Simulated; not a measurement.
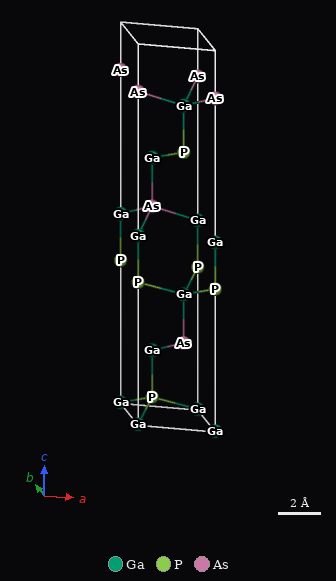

Phonons of solid Ga2AsP, space group R3m (No. 160), at the zone centre. Style: ball-and-stick. Shown: the conventional cell (3 times the calculation's cell), from a free direction. Lengths and directions refer to the drawn axes.

The calculation used DFT PBEsol, scalar-relativistic, plane waves, PAW.

Input file:
```yaml
crystal:
  lattice:
    - [1.9610222874, 1.1321967455, 6.4092213362]
    - [-1.9610222874, 1.1321967455, 6.4092213362]
    - [0.0, -2.264393491, 6.4092213362]
  atoms:
    - { symbol: Ga, position: [0.9975072169, 0.9975072169, 0.9975072169] }
    - { symbol: Ga, position: [0.5025834838, 0.5025834838, 0.5025834838] }
    - { symbol: P, position: [0.6251099323, 0.6251099323, 0.6251099323] }
    - { symbol: As, position: [0.1247993571, 0.1247993571, 0.1247993571] }
basis:
  ecutwfc: 420
kpoints:
  mp_grid: { grid: [12, 12, 12] }
hamiltonian:
  xc: pbesol
scf:
  occupations: { method: fixed }
output:
  eigenvalues: true
phonons:
  method: dfpt
  dielectric: true
  rigid_motions: translations
  eigenvectors: true
  qmesh: [3, 3, 3]
  temperatures: { t_max: 1000, t_step: 100 }
  qpath:
    path:
      - [[0.0, 0.0, 0.0], [-0.5, -0.5, -0.5], [-0.5, -0.18747043, -0.81252957]]
      - [[-0.18747043, 0.18747043, -0.5], [0.0, 0.0, -0.5], [0.0, 0.0, 0.0], [0.0, 0.34373522, -0.34373522]]
      - [[-0.34373522, 0.0, -0.65626478], [-0.5, 0.0, -0.5], [0.0, 0.0, 0.0]]
    npoints: 8
```

Launched with:
```bash
dft run input.yaml --threads 4 --pin off --max-ram 12288MiB --backend cpu --events-out ev --progress --plain --runs-dir out
```

Frequencies are those without the non-analytic (LO–TO) term.

**Which optical modes does it have, at what frequencies, and is it stable there?**

The calculation's cell holds 4 atoms, so there are 9 optical modes, in 6 levels. The optical modes span 3E + 3A₁. No level is unstable.

```csv
level,symmetry,frequency (cm⁻¹),activity
1,E,68,infrared- and Raman-active
2,A₁,220,infrared- and Raman-active
3,A₁,250,infrared- and Raman-active
4,E,270,infrared- and Raman-active
5,E,340,infrared- and Raman-active
6,A₁,351,infrared- and Raman-active
```

The displacement patterns (one member of each degenerate set):

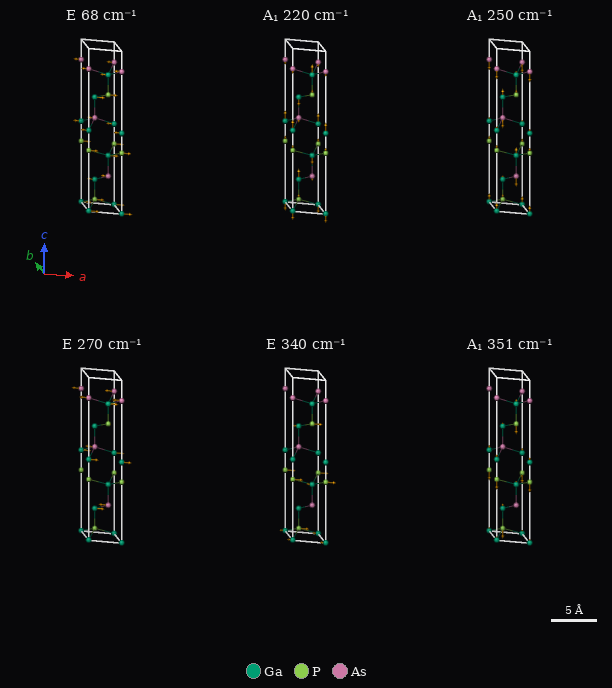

The PBEsol phonon run behind this took 37 min on 4 threads of AMD EPYC 9R45 (Zen 5), with a peak memory of 7.8 GiB. The host was shared, so the time is rough. The program was a development build.
